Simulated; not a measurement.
System: GaAs.

Input

```
crystal:
  lattice:
    - [3.9935904432, 0.0, 0.0]
    - [-1.9967952216, 3.4585507761, 0.0]
    - [0.0, 0.0, 6.58610919]
  atoms:
    - { symbol: As, position: [0.6666666667, 0.3333333333, 0.8740159] }
    - { symbol: As, position: [0.3333333333, 0.6666666667, 0.3740159] }
    - { symbol: Ga, position: [0.6666666667, 0.3333333333, 0.4999841] }
    - { symbol: Ga, position: [0.3333333333, 0.6666666667, 0.9999841] }
hamiltonian:
  xc: { exchange: pbe, correlation: pbe, exx: { coeff: 0.25, omega: 0.3 } }
  pseudopotentials: { kind: paw }
kpoints:
  mp_grid: { grid: [4, 4, 2] }
  band_path:
    path:
      - [[0.0, 0.0, 0.0], [0.5, 0.0, 0.0], [0.3333333333, 0.3333333333, 0.0], [0.0, 0.0, 0.0], [0.0, 0.0, 0.5], [0.5, 0.0, 0.5], [0.3333333333, 0.3333333333, 0.5], [0.0, 0.0, 0.5]]
      - [[0.5, 0.0, 0.5], [0.5, 0.0, 0.0]]
      - [[0.3333333333, 0.3333333333, 0.0], [0.3333333333, 0.3333333333, 0.5]]
    npoints: 4
scf:
  occupations: { method: fermi_dirac, width: 0.05 }
  n_extra_bands: 10
output:
  forces: true
  stress: true
  eigenvalues: true
  fatbands: false
  write_density: true
  write_potential: true
  elf: true
  volumetric_format: npy
```

Command:

```sh
dft run input.yaml --threads 2 --pin off --max-ram 5632MiB --backend cpu --events-out ev --progress --plain --runs-dir out
```

Below, planes, directions and counts refer to the conventional cell (a = 3.99 Å, b = 3.99 Å, c = 6.59 Å, α = 90.00°, β = 90.00°, γ = 120.00°).

Space group P6₃mc; a cell that goes back to a database of computed crystals (as listed there, or changed since), not necessarily the ambient phase.

Level of theory: Kohn-Sham DFT of a periodic cell, HSE03, built-in PAW.

Question: What will maps of the valence pseudo-density and electron localisation function show?

Answer: Ga–As (2.46 Å): ρ is about 0.48 e/Å³ halfway; the ELF peaks at about 0.80 between the atoms, as expected for a covalent bond.

Question: Does the calculation give a band gap?

Answer: It is gapped, with a Kohn–Sham gap of 1.2 eV at the computed k-points (the band edges may lie off the mesh, which would make the gap smaller).

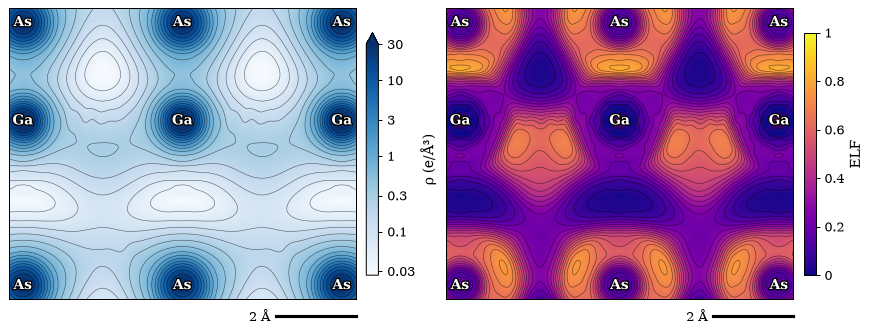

Computed valence pseudo-density and electron localisation function on the (100) plane of the conventional cell, in this order. 

Time and hardware: the HSE03 band structure behind this (4 atoms in its input) took 8.6 min of wall time on 2 threads of Intel Xeon at 2.5 GHz (Skylake/Cascade Lake), with a peak memory of 0.99 GiB. The host was shared, and the program was a development build.
